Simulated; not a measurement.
Single-point calculation, with input and output: W24HN36 (part 2 of 2)

The same run, continued: W24HN36 (defect cell, 61 atoms in the cell); DFT PBE, scalar-relativistic, plane waves, PAW, spin-polarised; cutoff 420 eV, 2×2×1 k-mesh, Gaussian smearing of 0.05 eV, collinear spins. The structure derives from a Materials Project entry.

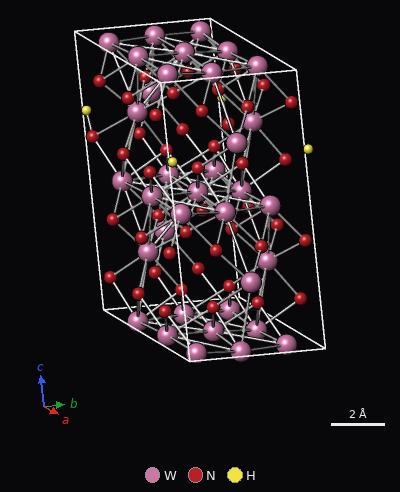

*The input geometry (ball-and-stick view of the cell of the calculation, seen slightly off an axis).*

### What the program printed, continued
```
  k-point 1 ↑: bands = ["-59.1963", "-59.1748", "-59.1234", "-59.1175", "-59.0891", "-59.0765", "-58.3517", "-58.2563", "-58.2433", "-58.2401", ... 71 levels left out ..., "-22.3894", "-22.3859", "-22.3630", "-22.3525", "-22.3476", "-22.3438", "-22.3386", "-22.3379", "-22.3163", "-22.2862", "-22.2715", "-22.2189", "-22.1924", "-22.1895", "-22.1755", "-0.7352", "-0.4708", "-0.0642", "0.0213", "0.2106", "0.2520", "0.4236", "0.6969", "0.7992", "1.0140", "1.0534", "1.0740", "1.1000", "1.1189",
      "1.1376", "1.1449", "1.1583", "1.1744", "1.1888", "1.3391", "1.3404", "1.3939", "1.5682", "1.7233", "1.7342", "1.7516", "1.8118", "1.8350", "1.8719", "1.8923", "1.9058", "1.9228", "1.9270", "2.0051", "2.1007", "2.1450", "7.5679", "8.3157", "8.3563", "8.4430", "8.6544", "8.7603", "8.7875", "8.9316", "8.9954", "9.0735", "9.1604", "9.1949", "9.2511", "9.2672", "9.3017", "9.4721", "9.5024", "9.5872",
      "9.6016", "9.6136", "9.6832", "9.7035", "9.7458", "9.7669", "9.8632", "9.9091", "9.9525", "9.9719", "10.0128", "10.0911", "10.1192", "10.1579", "10.2229", "10.2591", "10.2985", "10.4202", "10.5198", "10.6111", "10.6494", "10.7078", "10.7794", "10.8046", "10.8370", "10.8871", "10.9446", "10.9948", "11.1444", "11.1850", "11.2141", "11.2387", "11.2933", "11.3267", "11.4062", "11.4509", "11.5533", "11.5936", "11.7040", "11.7241",
      "11.7316", "11.8019", "11.8273", "11.8574", "11.8752", "11.8783", "11.9688", "12.0846", "12.1429", "12.1800", "12.2393", "12.3343", "12.4131", "12.4476", "12.4751", "12.5428", "12.5956", "12.6606", "12.6955", "12.7339", "12.7885", "12.7955", "12.8176", "12.8381", "12.9603", "13.0556", "13.0846", "13.1088", "13.1287", "13.1369", "13.2334", "13.2662", "13.2926", "13.3655", "13.3788", "13.4404", "13.4903", "13.6224", "13.6530", "13.7022",
      "13.8101", "13.8541", "13.9171", "14.0037", "14.0299", "14.0601", "14.0890", "14.1596", "14.3143", "14.5374", "14.5658", "14.7148", "14.8384", "14.8514", "14.8842", "14.9153", "14.9687", "14.9890", "15.0213", "15.0560", "15.1189", "15.1330", "15.2978", "15.4099", "15.6084", "15.6951", "15.7184", "15.7581", "17.0258", "17.1528", "17.2065", "17.3420", "17.3796", "17.4507", "17.5324", "17.5389", "17.6402", "17.7002", "17.8508", "17.8960",
      "18.0359", "18.2019", "18.3544", "18.4696", "18.5245", "18.7101", "18.7749", "18.8602", "18.9876", "19.0519", "19.1666"]
  k-point 2 ↑: bands = ["-59.1963", "-59.1748", "-59.1234", "-59.1175", "-59.0891", "-59.0765", "-58.3518", "-58.2579", "-58.2395", "-58.2367", ... 71 levels left out ..., "-22.3903", "-22.3878", "-22.3787", "-22.3590", "-22.3447", "-22.3432", "-22.3398", "-22.3209", "-22.3124", "-22.2999", "-22.2879", "-22.2091", "-22.1769", "-22.1680", "-22.1543", "-0.6846", "-0.4595", "-0.2273", "0.0062", "0.0661", "0.4774", "0.6056", "0.6881", "0.7282", "0.9540", "1.0479", "1.0650", "1.1010", "1.1246",
      "1.1393", "1.1449", "1.1667", "1.1714", "1.1772", "1.2849", "1.4224", "1.4356", "1.6056", "1.7077", "1.7535", "1.7885", "1.7910", "1.8180", "1.8190", "1.8334", "1.8481", "1.9412", "1.9429", "2.0558", "2.0978", "2.1213", "7.5854", "8.3396", "8.3853", "8.4576", "8.5228", "8.7090", "8.7677", "8.8557", "9.0295", "9.1613", "9.2379", "9.2472", "9.2731", "9.2938", "9.3070", "9.3452", "9.4313", "9.5435",
      "9.6060", "9.6394", "9.6452", "9.6965", "9.6998", "9.7477", "9.8653", "9.9426", "9.9879", "10.0803", "10.0886", "10.1518", "10.1720", "10.2612", "10.3279", "10.3361", "10.4026", "10.4288", "10.4417", "10.4840", "10.5603", "10.7004", "10.7381", "10.7579", "10.7844", "10.8086", "10.9147", "10.9901", "11.2087", "11.2236", "11.2578", "11.2758", "11.3101", "11.3133", "11.3256", "11.3348", "11.4048", "11.4679", "11.5553", "11.6330",
      "11.6803", "11.7670", "11.8286", "11.9417", "11.9510", "11.9734", "12.0146", "12.1091", "12.1528", "12.1844", "12.1987", "12.2222", "12.3609", "12.4162", "12.4489", "12.4816", "12.5395", "12.5795", "12.5867", "12.7785", "12.8665", "12.9149", "12.9211", "13.0392", "13.0809", "13.0864", "13.1371", "13.1925", "13.1982", "13.2475", "13.2822", "13.3031", "13.3208", "13.3691", "13.4110", "13.4839", "13.5197", "13.5801", "13.6408", "13.7914",
      "13.8621", "13.8822", "13.9137", "14.0249", "14.0668", "14.0823", "14.1490", "14.1704", "14.2698", "14.5241", "14.5682", "14.7094", "14.7107", "14.7570", "14.7992", "14.9228", "14.9619", "14.9863", "15.0157", "15.0333", "15.0626", "15.1123", "15.1581", "15.2267", "15.6856", "15.7004", "15.7816", "15.8613", "16.6529", "17.3313", "17.3692", "17.3898", "17.4068", "17.4127", "17.4247", "17.5357", "17.6669", "17.6969", "17.7910", "18.0636",
      "18.0769", "18.3148", "18.3590", "18.3818", "18.4171", "18.4706", "18.7048", "18.7586", "19.0114", "19.1982", "19.2076"]
  k-point 3 ↓: bands = ["-59.1963", "-59.1748", "-59.1234", "-59.1175", "-59.0891", "-59.0765", "-58.3517", "-58.2563", "-58.2433", "-58.2401", ... 71 levels left out ..., "-22.3894", "-22.3859", "-22.3630", "-22.3525", "-22.3476", "-22.3438", "-22.3386", "-22.3379", "-22.3163", "-22.2862", "-22.2715", "-22.2189", "-22.1924", "-22.1895", "-22.1755", "-0.7352", "-0.4708", "-0.0642", "0.0213", "0.2106", "0.2520", "0.4236", "0.6969", "0.7992", "1.0140", "1.0534", "1.0740", "1.1000", "1.1190",
      "1.1376", "1.1449", "1.1583", "1.1744", "1.1888", "1.3391", "1.3404", "1.3939", "1.5682", "1.7234", "1.7341", "1.7515", "1.8118", "1.8350", "1.8720", "1.8923", "1.9058", "1.9228", "1.9270", "2.0051", "2.1007", "2.1449", "7.5679", "8.3157", "8.3563", "8.4430", "8.6544", "8.7603", "8.7875", "8.9316", "8.9955", "9.0735", "9.1604", "9.1949", "9.2511", "9.2672", "9.3017", "9.4721", "9.5024", "9.5872",
      "9.6016", "9.6136", "9.6832", "9.7036", "9.7458", "9.7669", "9.8632", "9.9091", "9.9525", "9.9719", "10.0128", "10.0911", "10.1192", "10.1579", "10.2228", "10.2592", "10.2985", "10.4203", "10.5198", "10.6112", "10.6494", "10.7078", "10.7794", "10.8046", "10.8370", "10.8871", "10.9446", "10.9949", "11.1445", "11.1850", "11.2141", "11.2387", "11.2933", "11.3267", "11.4062", "11.4510", "11.5533", "11.5936", "11.7040", "11.7241",
      "11.7316", "11.8019", "11.8273", "11.8574", "11.8752", "11.8783", "11.9688", "12.0847", "12.1429", "12.1800", "12.2393", "12.3343", "12.4130", "12.4476", "12.4751", "12.5428", "12.5957", "12.6606", "12.6955", "12.7339", "12.7885", "12.7955", "12.8175", "12.8381", "12.9603", "13.0556", "13.0845", "13.1088", "13.1288", "13.1369", "13.2334", "13.2662", "13.2927", "13.3655", "13.3788", "13.4404", "13.4903", "13.6224", "13.6530", "13.7022",
      "13.8101", "13.8541", "13.9171", "14.0037", "14.0299", "14.0601", "14.0890", "14.1596", "14.3143", "14.5374", "14.5658", "14.7148", "14.8384", "14.8514", "14.8842", "14.9153", "14.9687", "14.9890", "15.0213", "15.0560", "15.1189", "15.1330", "15.2978", "15.4099", "15.6084", "15.6951", "15.7184", "15.7581", "17.0259", "17.1529", "17.2065", "17.3420", "17.3796", "17.4508", "17.5324", "17.5390", "17.6402", "17.7002", "17.8508", "17.8961",
      "18.0359", "18.2020", "18.3544", "18.4696", "18.5245", "18.7101", "18.7750", "18.8602", "18.9876", "19.0518", "19.1666"]
--- Löwdin populations: 61 sites ---
  site symbol       q [e]    m [muB]
     0      W     12.9992     0.0000
     1      W     12.9995     0.0000
     2      W     13.0073     0.0000
     3      W     13.0017     0.0000
     4      W     13.0012     0.0000
     5      W     13.0094     0.0000
     6      W     13.0307     0.0000
     7      W     13.0382    -0.0000
     8      W     13.0328    -0.0000
     9      W     13.0287    -0.0000
    10      W     13.0280    -0.0000
    11      W     13.0371    -0.0000
    12      W     12.9992     0.0000
    13      W     12.9995     0.0000
    14      W     13.0073     0.0000
    15      W     13.0017     0.0000
    16      W     13.0012     0.0000
    17      W     13.0094     0.0000
    18      W     12.6301     0.0001
    19      W     12.6381     0.0001
    20      W     12.6289     0.0000
    21      W     12.6722     0.0001
    22      W     12.6437     0.0000
    23      W     12.6478     0.0000
    24      N      5.6216    -0.0000
    25      N      5.6240    -0.0000
    26      N      5.6177    -0.0000
    27      N      5.5616    -0.0000
    28      N      5.6213     0.0000
    29      N      5.6712     0.0000
    30      N      5.6197     0.0000
    31      N      5.6351     0.0000
    32      N      5.6213    -0.0000
    33      N      5.6254    -0.0000
    34      N      5.6258    -0.0000
    35      N      5.6298    -0.0000
    36      N      5.6197     0.0000
    37      N      5.6351     0.0000
    38      N      5.6213    -0.0000
    39      N      5.6254    -0.0000
    40      N      5.6258    -0.0000
    41      N      5.6298    -0.0000
    42      N      5.6777    -0.0000
    43      N      5.6800    -0.0000
    44      N      5.6775     0.0000
    45      N      5.6828     0.0000
    46      N      5.6776     0.0000
    47      N      5.6874     0.0000
    48      N      5.6788     0.0000
    49      N      5.7129     0.0000
    50      N      5.6762     0.0000
    51      N      5.6763     0.0000
    52      N      5.6784    -0.0000
    53      N      5.6878    -0.0000
    54      N      5.6777    -0.0000
    55      N      5.6800    -0.0000
    56      N      5.6775     0.0000
    57      N      5.6828     0.0000
    58      N      5.6776     0.0000
    59      N      5.6874     0.0000
    60      H      0.7014     0.0000
  spilling = 0.005218 (of n_electrons = 517.000000)
--- Band densities, each state counted as filled ---
  window                                       electrons  max residual (eV)  cut levels
  e_range: [-0.25, 0.25]             2.000000 + 2.000000             3.8e-6           0
  e_range: [-1.2, 0]                 1.500000 + 1.500000             4.2e-6           0
  e_range: [0, 1.2]                13.500000 + 13.500000             3.5e-6           0
```

The run was set up as follows.

### Input
```yaml
crystal:
  lattice:
    - [7.505041, -4.30584, 0.0]
    - [0.0, 8.611679, 0.0]
    - [-3.369379, 0.0, 10.160965]
  atoms:
    - { symbol: W, position: [0.2296582056, 0.4458526907, 0.0058384838] }
    - { symbol: W, position: [0.2253087301, 0.443378777, 0.5067948662] }
    - { symbol: W, position: [0.5643839428, 0.1128980194, 0.0076283098] }
    - { symbol: W, position: [0.558201567, 0.1109530984, 0.5060414542] }
    - { symbol: W, position: [0.8966116624, 0.7802220688, 0.0054509263] }
    - { symbol: W, position: [0.8872547982, 0.7731456965, 0.5028014457] }
    - { symbol: W, position: [0.2146576057, 0.1073960802, 0.497003358] }
    - { symbol: W, position: [0.2214959003, 0.1108194036, 0.9948837072] }
    - { symbol: W, position: [0.5476412192, 0.7738899239, 0.4934098964] }
    - { symbol: W, position: [0.552571009, 0.77635531, 0.9941672394] }
    - { symbol: W, position: [0.8817287935, 0.4409335766, 0.4934337336] }
    - { symbol: W, position: [0.8897843794, 0.444962691, 0.9952598863] }
    - { symbol: W, position: [0.2296576086, 0.7839467664, 0.0058369729] }
    - { symbol: W, position: [0.2253094069, 0.7820677908, 0.5067934636] }
    - { symbol: W, position: [0.5643842712, 0.4516262003, 0.0076299688] }
    - { symbol: W, position: [0.5582003073, 0.4473871853, 0.5060402044] }
    - { symbol: W, position: [0.8966105055, 0.1165286648, 0.0054502186] }
    - { symbol: W, position: [0.8872555342, 0.1142460437, 0.5028055148] }
    - { symbol: W, position: [0.0068234128, 0.503479447, 0.262464486] }
    - { symbol: W, position: [0.0077407492, 0.5039387717, 0.7623655218] }
    - { symbol: W, position: [0.3387252803, 0.1694350417, 0.2634886661] }
    - { symbol: W, position: [0.3641806859, 0.1821599786, 0.7697565147] }
    - { symbol: W, position: [0.6724436243, 0.8362928772, 0.2630290201] }
    - { symbol: W, position: [0.6700189376, 0.8350780585, 0.7620365133] }
    - { symbol: "N", position: [0.2725153761, 0.6363264182, 0.3783825538] }
    - { symbol: "N", position: [0.275362754, 0.6377523479, 0.8766202042] }
    - { symbol: "N", position: [0.6055656964, 0.3028515274, 0.3775878536] }
    - { symbol: "N", position: [0.6181761736, 0.3091591535, 0.878201724] }
    - { symbol: "N", position: [0.9412199343, 0.9706789416, 0.3791293505] }
    - { symbol: "N", position: [0.9442258539, 0.9721815014, 0.8754467423] }
    - { symbol: "N", position: [0.278731396, 0.3055470014, 0.3770294782] }
    - { symbol: "N", position: [0.2868397415, 0.3103009339, 0.875350479] }
    - { symbol: "N", position: [0.609848418, 0.9730565684, 0.3734765958] }
    - { symbol: "N", position: [0.6170044245, 0.9761700531, 0.8759454325] }
    - { symbol: "N", position: [0.9472336616, 0.6404033049, 0.374392292] }
    - { symbol: "N", position: [0.9515551259, 0.643753967, 0.8758111195] }
    - { symbol: "N", position: [0.2787321833, 0.9733226307, 0.3770290708] }
    - { symbol: "N", position: [0.2868376039, 0.9766793525, 0.875350333] }
    - { symbol: "N", position: [0.6098475818, 0.6369311546, 0.3734758799] }
    - { symbol: "N", position: [0.6170043477, 0.6409733927, 0.8759448599] }
    - { symbol: "N", position: [0.9472338409, 0.3069681963, 0.3743929924] }
    - { symbol: "N", position: [0.9515538034, 0.3079406547, 0.8758099939] }
    - { symbol: "N", position: [0.0578658674, 0.6881536658, 0.1277113223] }
    - { symbol: "N", position: [0.0512085405, 0.6845384353, 0.6261194681] }
    - { symbol: "N", position: [0.3903025597, 0.3538522901, 0.128269951] }
    - { symbol: "N", position: [0.3867488239, 0.3517779468, 0.6293574579] }
    - { symbol: "N", position: [0.7242204684, 0.0197275734, 0.1277675194] }
    - { symbol: "N", position: [0.7188906897, 0.0180480758, 0.6262401986] }
    - { symbol: "N", position: [0.0681971014, 0.0341678112, 0.127944975] }
    - { symbol: "N", position: [0.0489390114, 0.0245381169, 0.6299118837] }
    - { symbol: "N", position: [0.400608886, 0.7003754802, 0.127765059] }
    - { symbol: "N", position: [0.3977858689, 0.6989612634, 0.6292201669] }
    - { symbol: "N", position: [0.7357408328, 0.3679404559, 0.1291683422] }
    - { symbol: "N", position: [0.7319157292, 0.3660285339, 0.6287478132] }
    - { symbol: "N", position: [0.0578658863, 0.3698513062, 0.1277117258] }
    - { symbol: "N", position: [0.0512072767, 0.3668097405, 0.6261209717] }
    - { symbol: "N", position: [0.3903021111, 0.0365890819, 0.1282688607] }
    - { symbol: "N", position: [0.3867482248, 0.0351080435, 0.6293563545] }
    - { symbol: "N", position: [0.7242208887, 0.7046325199, 0.1277678506] }
    - { symbol: "N", position: [0.718891174, 0.7009814267, 0.6262387434] }
    - { symbol: H, position: [0.024339075, 0.0122040811, 0.7203064266] }
magnetization:
  spin_polarized: true
basis:
  ecutwfc: 420
  fft_grid_basis: typed
kpoints:
  mp_grid: { grid: [2, 2, 1] }
hamiltonian:
  xc: pbe
  pseudopotentials: { kind: paw }
scf:
  occupations: { method: gaussian, width: 0.05 }
  n_extra_bands: 22
output:
  forces: true
  stress: false
  eigenvalues: true
  bader: false
  write_density: false
  volumetric_format: npy
  populations: true
  band_densities:
    - { e_range: [-0.25, 0.25] }
    - { e_range: [-1.2, 0.0] }
    - { e_range: [0.0, 1.2] }
  dos:
    e_range: [-30, 8]
    de: 0.02
    method: { smearing: { sigma: 0.03, scheme: gaussian } }
    projected: { site_lists: { H: [H], "N": ["N"], W: [W] } }
checkpoint:
  read: start.run
  write: ck
  compress: false
  write_wavefunctions: false
  write_every: 100000
```

Command:
```bash
dft run input.yaml --threads 8 --pin off --max-ram 16384MiB --backend cpu --events-out ev --progress --plain --runs-dir out
```

### Summary

```csv
quantity,value
outcome,converged
electrons treated,517
free energy,−263102.0810 eV
Fermi energy,17.032 eV
gap on the k-point mesh,none (metallic)
net moment of the cell,0.00 μB
integrated absolute moment,0.00 μB
largest force (length of the vector),0.030 eV/Å
hardware,"8 threads of Arm Neoverse N1, 98 GiB of memory available, shared host"
wall time,7 min (CPU time 54 min)
peak memory,7.8 GiB
```

### Notes

Spin–orbit coupling is left out, which matters for W. The k-point mesh may be coarse for a cell of this size, so the results may not be converged.
